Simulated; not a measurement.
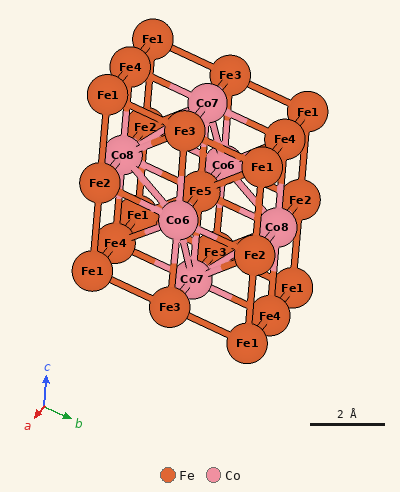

**Figure 1.** The structure as given in the input (ball-and-stick view of the cell of the calculation, seen slightly off an axis; atoms are numbered from 1 in the order of the input).

# Fe5Co3: a changed input and its effect

System: Fe5Co3 (8 atoms in the cell).
Method of run A: DFT PBE, scalar-relativistic, plane waves, PAW, spin-polarised.

The structure derives from a Materials Project entry. Text and figures count atoms from 1; the logs count them from 0 in places.

Input file, run A:
```yaml
crystal:
  lattice:
    - [-2.770908, 2.770908, 2.770908]
    - [2.770908, -2.770908, 2.770908]
    - [2.770908, 2.770908, -2.770908]
  atoms:
    - { symbol: Fe, position: [0.0, 0.0, 0.0], spin: 2.37 }
    - { symbol: Fe, position: [0.0, 0.0, 0.5], spin: 2.66 }
    - { symbol: Fe, position: [0.0, 0.5, 0.0], spin: 2.66 }
    - { symbol: Fe, position: [0.5, 0.0, 0.0], spin: 2.66 }
    - { symbol: Fe, position: [0.5, 0.5, 0.5], spin: 2.66 }
    - { symbol: Co, position: [0.0090223133, 0.5090223133, 0.5], spin: 1.81 }
    - { symbol: Co, position: [0.5, 0.5, 0.0], spin: 1.81 }
    - { symbol: Co, position: [0.5, 0.0, 0.5], spin: 1.81 }
magnetization:
  spin_polarized: true
basis:
  ecutwfc: 500
  fft_grid_basis: typed
kpoints:
  mp_grid: { grid: [10, 10, 10] }
hamiltonian:
  xc: pbe
  pseudopotentials: { kind: paw }
scf:
  occupations: { method: gaussian, width: 0.05 }
output:
  forces: true
  stress: true
  eigenvalues: true
  bader: true
  write_density: true
  volumetric_format: npy
  populations: true
```

Command:
```bash
dft run input.yaml --threads 2 --pin off --max-ram 4096MiB --backend cpu --events-out ev --progress --plain --runs-dir out
```

Hardware: 2 threads of Arm Neoverse N1, 98 GiB of memory available, shared host.

Output, shortened to warnings, some set-up lines, iterations and results (run A):
```
Basis set: ecut = 500 eV, 2171 PW (Γ), exchange–correlation on 72×72×72 points (8 copies of the dense FFT grid, shifted against one another)
Symmetry: 4 space group operations
k-points: 171 of 1000 (time reversal used)
Initial density: superposition of atomic densities (chi_scale 0.1, normalization cell)
[...]
SCF iter   1: F=—  HF=-37779.229715 eV  |F-HF|=—  |Δ(HF+E_count)|=         —  Δρ=1.09e-1 (↑3.87e-2 ↓1.09e-1)  dr2=1.02e1  dr2_m=1.47e0  M=17.882 μB ∫|m|=18.103 μB  β_m=0.30  …
SCF iter   2: F=—  HF=-37776.147224 eV  |F-HF|=—  |Δ(HF+E_count)|=    3.08e0  Δρ=6.18e-2 (↑2.32e-2 ↓6.18e-2)  dr2=1.23e0  dr2_m=1.30e0  M=18.393 μB ∫|m|=18.763 μB  β_m=0.41  …
SCF iter   3: F=—  HF=-37778.892959 eV  |F-HF|=—  |Δ(HF+E_count)|=    2.75e0  Δρ=2.54e-2 (↑2.54e-2 ↓2.31e-2)  dr2=7.57e-2  dr2_m=4.13e-1  M=18.396 μB ∫|m|=18.984 μB  β_m=0.60 …
SCF iter   4: F=—  HF=-37780.778806 eV  |F-HF|=—  |Δ(HF+E_count)|=    1.89e0  Δρ=1.78e-2 (↑1.78e-2 ↓1.41e-2)  dr2=3.93e-1  dr2_m=5.24e-2  M=18.233 μB ∫|m|=19.032 μB  β_m=0.70 …
SCF iter   5: F=—  HF=-37780.995126 eV  |F-HF|=—  |Δ(HF+E_count)|=   2.16e-1  Δρ=1.28e-2 (↑1.28e-2 ↓3.21e-3)  dr2=1.24e-1  dr2_m=2.26e-2  M=18.180 μB ∫|m|=19.051 μB  β_m=0.66 …
[... 7 lines ...]
SCF iter  13: F=—  HF=-37781.013219 eV  |F-HF|=—  |Δ(HF+E_count)|=   8.43e-8  Δρ=1.81e-5 (↑1.50e-5 ↓1.81e-5)  dr2=5.66e-7  dr2_m=1.66e-8  M=18.114 μB ∫|m|=19.041 μB  β_m=0.71 …
SCF iter  14: F=—  HF=-37781.013219 eV  |F-HF|=—  |Δ(HF+E_count)|=   3.27e-8  Δρ=9.21e-6 (↑5.58e-6 ↓9.21e-6)  dr2=1.09e-7  dr2_m=3.58e-9  M=18.114 μB ∫|m|=19.041 μB  β_m=0.75 …
SCF iter  15: F=—  HF=-37781.013219 eV  |F-HF|=—  |Δ(HF+E_count)|=   4.63e-9  Δρ=2.44e-6 (↑1.59e-6 ↓2.44e-6)  dr2=8.81e-9  dr2_m=2.73e-10  M=18.114 μB ∫|m|=19.041 μB  …
SCF iter  16: F=-37781.013219 eV  HF=-37781.013219 eV  |F-HF|=1.59e-9  |Δ(HF+E_count)|=  1.46e-10  Δρ=1.53e-6 (↑4.81e-7 ↓1.53e-6)  dr2=2.21e-9  dr2_m=3.22e-10  M=18.114 μB …
SCF 1 converged in 16 iterations: F = -37781.013219 eV  dr2 = 2.21e-9
SCF converged after 16 iterations
Magnetization: 18.1140 μB (74.5570 up, 56.4430 down)
Absolute magnetization: 19.0430 μB (∫|ρ↑−ρ↓|, with the PAW one-centre terms)
Spin contamination: 0.2967 ħ² per cell (⟨S²⟩ above its minimum at these occupations)
Per-site moments (μB) at R_I (Å): [(2.3692463175106306, 0.9898666468141817), (2.654113529079902, 0.9781037794064417), (2.6541135290799045, 0.9781037794064418), (2.654113529079903, 0.9781037794064417), (2.6541135290799023, 0.978103779406442), (1.8091399095381842, 0.9781037794064417), …
Free energy (F): -37781.013219 eV
Harris-Foulkes:  -37781.013219 eV  (|F-HF|=1.59e-9)
Internal energy: -37781.009201 eV  (E = F + TS)
E sigma→0 (E₀):  -37781.011210 eV
Entropy (-TS):   -0.004018 eV (-0.502 meV/atom)
Fermi energy:    20.093483 eV
--- Per-component energies (eV) ---
  E_band       = -1651.649111
  E_kinetic    = 3122.844380
  E_local      = -18353.718065  (includes V_loc(G=0)·N_el)
  E_nonlocal   = 2461.388719
  E_hartree    = 7733.353210
  E_xc         = -1070.869266
  E_vxc        = -1380.576614  (∫ρ·V_xc dr)
  E_paw        = -11382.508478  (= ΣΔE_a)
  E_vpaw       = -2968.295020  (= ΣTr[D̂ρ^β])
  E_aug_tail   = 0.001474  (compensation charges beyond the density's cutoff)
  E_ewald      = -20291.501174
  E_smearing   = -0.004018  (= −TS)
  E_closure    = -0.000000  (closes the sum)
  Σ components = -37781.013219   (vs F -37781.013219, Δ=0.00e0)
--- Forces (eV/Å), atoms counted from 1 ---
  atom   1  Fe     0.00000000     0.00000000     0.01024738
  atom   2  Fe     0.12331458    -0.12489087     0.11309496
  atom   3  Fe    -0.12331458    -0.12489087     0.11309496
  atom   4  Fe     0.12331458     0.12489087     0.11309496
  atom   5  Fe    -0.12331458     0.12489087     0.11309496
  atom   6  Co     0.00000000     0.00000000    -0.65443856
  atom   7  Co     0.00000000     0.00000000     0.01949989
  atom   8  Co     0.00000000     0.00000000     0.17231014
  max |Σ_I F_I| component: 1.32e-6 eV/Å
--- Stress (GPa, compression-positive) ---
       19.505655       0.000000       0.000000
        0.000000      19.511497       0.000000
        0.000000       0.000000      19.551140
  P = ⅓ Tr σ = 19.5228 GPa (195.228 kbar)
--- Löwdin populations: 8 sites ---
  site symbol       q [e]    m [muB]
     0     Fe     15.8597     2.4419
     1     Fe     15.7639     2.7161
     2     Fe     15.7639     2.7161
     3     Fe     15.7639     2.7161
     4     Fe     15.7639     2.7161
     5     Co     16.7457     1.7917
     6     Co     16.7459     1.7923
     7     Co     16.7461     1.7912
  spilling = 0.014100 (of n_electrons = 131.000000)
--- Bader charges: 8 sites ---
[...]
```

For run B the input was changed thus:
```diff
-    - { symbol: Fe, position: [0.0, 0.0, 0.0], spin: 2.37 }
-    - { symbol: Fe, position: [0.0, 0.0, 0.5], spin: 2.66 }
-    - { symbol: Fe, position: [0.0, 0.5, 0.0], spin: 2.66 }
-    - { symbol: Fe, position: [0.5, 0.0, 0.0], spin: 2.66 }
-    - { symbol: Fe, position: [0.5, 0.5, 0.5], spin: 2.66 }
-    - { symbol: Co, position: [0.0090223133, 0.5090223133, 0.5], spin: 1.81 }
-    - { symbol: Co, position: [0.5, 0.5, 0.0], spin: 1.81 }
-    - { symbol: Co, position: [0.5, 0.0, 0.5], spin: 1.81 }
+    - { symbol: Fe, position: [0.0, 0.0, 0.0], spin: 4.0 }
+    - { symbol: Fe, position: [0.0, 0.0, 0.5], spin: 4.0 }
+    - { symbol: Fe, position: [0.0, 0.5, 0.0], spin: 4.0 }
+    - { symbol: Fe, position: [0.5, 0.0, 0.0], spin: 4.0 }
+    - { symbol: Fe, position: [0.5, 0.5, 0.5], spin: 4.0 }
+    - { symbol: Co, position: [0.0, 0.5, 0.5], spin: 3.0 }
+    - { symbol: Co, position: [0.5, 0.5, 0.0], spin: 3.0 }
+    - { symbol: Co, position: [0.5, 0.0, 0.5], spin: 3.0 }
+  elf: true
```

What does this change do to the results?

With the same functional and potentials, run B lies 2.0 meV per atom lower. The largest force goes from 0.654 to 0.000 eV/Å. The SCF takes 15 iterations against 16. The irreducible k-points go from 171 to 47. On the same kind of shared host run B took about 0.22 times as long.

Output, shortened to warnings, some set-up lines, iterations and results (run B):
```
Basis set: ecut = 500 eV, 2171 PW (Γ), exchange–correlation on 72×72×72 points (8 copies of the dense FFT grid, shifted against one another)
Symmetry: 48 space group operations
k-points: 47 of 1000
Initial density: superposition of atomic densities (chi_scale 0.1, normalization cell)
[...]
SCF iter   1: F=—  HF=-37781.115069 eV  |F-HF|=—  |Δ(HF+E_count)|=         —  Δρ=1.88e-1 (↑1.88e-1 ↓8.07e-2)  dr2=1.10e1  dr2_m=1.23e1  M=18.488 μB ∫|m|=18.787 μB  β_m=0.30  …
SCF iter   2: F=—  HF=-37776.734974 eV  |F-HF|=—  |Δ(HF+E_count)|=    4.38e0  Δρ=9.57e-2 (↑9.57e-2 ↓6.79e-2)  dr2=1.26e0  dr2_m=4.96e0  M=18.653 μB ∫|m|=19.097 μB  β_m=0.47  …
SCF iter   3: F=—  HF=-37779.738872 eV  |F-HF|=—  |Δ(HF+E_count)|=    3.00e0  Δρ=2.93e-2 (↑2.75e-2 ↓2.93e-2)  dr2=4.14e-2  dr2_m=6.07e-1  M=18.438 μB ∫|m|=19.124 μB  β_m=0.57 …
SCF iter   4: F=—  HF=-37780.965864 eV  |F-HF|=—  |Δ(HF+E_count)|=    1.23e0  Δρ=1.88e-2 (↑8.24e-3 ↓1.88e-2)  dr2=3.82e-1  dr2_m=3.33e-2  M=18.212 μB ∫|m|=19.069 μB  β_m=0.73 …
SCF iter   5: F=—  HF=-37781.057043 eV  |F-HF|=—  |Δ(HF+E_count)|=   9.12e-2  Δρ=9.88e-3 (↑9.88e-3 ↓6.30e-3)  dr2=1.38e-1  dr2_m=3.76e-3  M=18.151 μB ∫|m|=19.075 μB  β_m=0.67 …
[... 6 lines ...]
SCF iter  12: F=—  HF=-37781.029587 eV  |F-HF|=—  |Δ(HF+E_count)|=   1.48e-6  Δρ=2.75e-5 (↑2.14e-5 ↓2.75e-5)  dr2=1.32e-6  dr2_m=5.40e-8  M=18.119 μB ∫|m|=19.046 μB  β_m=0.72 …
SCF iter  13: F=—  HF=-37781.029587 eV  |F-HF|=—  |Δ(HF+E_count)|=   2.54e-7  Δρ=1.16e-5 (↑1.16e-5 ↓9.27e-6)  dr2=2.32e-7  dr2_m=6.02e-9  M=18.119 μB ∫|m|=19.046 μB  β_m=0.76 …
SCF iter  14: F=—  HF=-37781.029587 eV  |F-HF|=—  |Δ(HF+E_count)|=   7.12e-9  Δρ=1.90e-6 (↑1.62e-6 ↓1.90e-6)  dr2=5.29e-9  dr2_m=2.79e-10  M=18.119 μB ∫|m|=19.046 μB  …
SCF iter  15: F=-37781.029587 eV  HF=-37781.029587 eV  |F-HF|=3.08e-9  |Δ(HF+E_count)|=   1.35e-9  Δρ=2.08e-6 (↑6.82e-7 ↓2.08e-6)  dr2=4.23e-9  dr2_m=6.48e-10  M=18.119 μB …
SCF 1 converged in 15 iterations: F = -37781.029587 eV  dr2 = 4.23e-9
SCF converged after 15 iterations
Magnetization: 18.1191 μB (74.5595 up, 56.4405 down)
Absolute magnetization: 19.0487 μB (∫|ρ↑−ρ↓|, with the PAW one-centre terms)
Spin contamination: 0.2968 ħ² per cell (⟨S²⟩ above its minimum at these occupations)
Per-site moments (μB) at R_I (Å): [(2.368869075413959, 0.9898666468141817), (2.66019302251986, 0.9898666468141817), (2.6601930225198602, 0.9898666468141817), (2.660193022519855, 0.9898666468141817), (2.660193022519859, 0.9898666468141817), (1.8097925341526648, 0.9898666468141817), …
Free energy (F): -37781.029587 eV
Harris-Foulkes:  -37781.029587 eV  (|F-HF|=3.08e-9)
Internal energy: -37781.025639 eV  (E = F + TS)
E sigma→0 (E₀):  -37781.027613 eV
Entropy (-TS):   -0.003948 eV (-0.494 meV/atom)
Fermi energy:    20.094249 eV
--- Per-component energies (eV) ---
  E_band       = -1651.661959
  E_kinetic    = 3122.747945
  E_local      = -18350.134082  (includes V_loc(G=0)·N_el)
  E_nonlocal   = 2461.343072
  E_hartree    = 7731.571802
  E_xc         = -1070.856707
  E_vxc        = -1380.559370  (∫ρ·V_xc dr)
  E_paw        = -11382.462116  (= ΣΔE_a)
  E_vpaw       = -2968.206940  (= ΣTr[D̂ρ^β])
  E_aug_tail   = 0.001476  (compensation charges beyond the density's cutoff)
  E_ewald      = -20293.237029
  E_smearing   = -0.003948  (= −TS)
  E_closure    = 0.000000  (closes the sum)
  Σ components = -37781.029587   (vs F -37781.029587, Δ=0.00e0)
--- Forces (eV/Å), atoms counted from 1 ---
  atom   1  Fe    -0.00000000     0.00000000     0.00000000
  atom   2  Fe     0.00000000     0.00000000    -0.00000000
  atom   3  Fe     0.00000000    -0.00000000     0.00000000
  atom   4  Fe     0.00000000     0.00000000    -0.00000000
  atom   5  Fe     0.00000000    -0.00000000     0.00000000
  atom   6  Co     0.00000000    -0.00000000     0.00000000
  atom   7  Co     0.00000000     0.00000000     0.00000000
  atom   8  Co     0.00000000    -0.00000000     0.00000000
  max |Σ_I F_I| component: 3.40e-28 eV/Å
--- Stress (GPa, compression-positive) ---
       19.448237      -0.000000       0.000000
       -0.000000      19.448237       0.000000
        0.000000      -0.000000      19.448237
  P = ⅓ Tr σ = 19.4482 GPa (194.482 kbar)
--- Löwdin populations: 8 sites ---
  site symbol       q [e]    m [muB]
     0     Fe     15.8597     2.4416
     1     Fe     15.7637     2.7172
     2     Fe     15.7637     2.7172
     3     Fe     15.7637     2.7172
     4     Fe     15.7637     2.7172
     5     Co     16.7458     1.7921
     6     Co     16.7458     1.7921
     7     Co     16.7458     1.7921
  spilling = 0.014107 (of n_electrons = 131.000000)
--- Bader charges: 8 sites ---
[...]
```

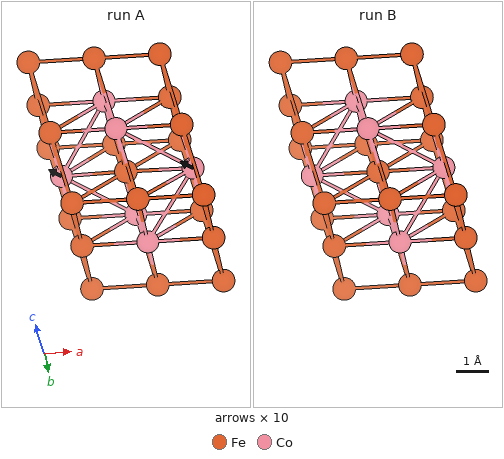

**Figure 2.** The two input geometries at one scale (ball-and-stick view of the cell of the calculation, seen at an oblique angle). The black arrows on the first give the shifts of the atoms relative to the cell, magnified 10 times. The largest move is that of a Co atom, 0.050 Å. Fe stays in place. The cell doesn't change. Among the contacts that change: Co–Co 2.821 → 2.771 Å, Co–Co 2.721 → 2.771 Å, Co–Fe 2.429 → 2.400 Å, Co–Fe 2.371 → 2.400 Å.

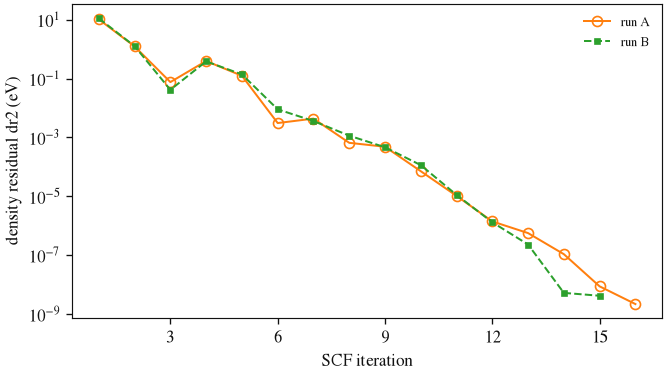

**Figure 3.** Convergence of the two runs: density residual dr2 against the SCF iteration. Run A takes 16 iterations in all, and run B takes 15.

The two runs side by side:

```tsv
quantity	run A	run B
outcome	converged	converged
free energy per atom (eV)	−4722.6267	−4722.6287
energy per atom, smearing taken to zero (eV)	−4722.6264	−4722.6285
gap on the mesh (eV)	0.00	0.00
net moment of the cell (μB)	18.11	18.12
absolute moment of the cell (μB)	19.04	19.05
pressure (GPa)	19.52	19.45
largest force (eV/Å)	0.654	0.000
SCF iterations	16	15
irreducible k-points	171	47
plane waves at Γ	2171	2171
wall time (shared host)	14 min	3.2 min
```

For run A: The cell is under a pressure of 19.5 GPa at this level, so it is not at its volume of zero pressure. For run B: The cell is under a pressure of 19.4 GPa at this level, so it is not at its volume of zero pressure.
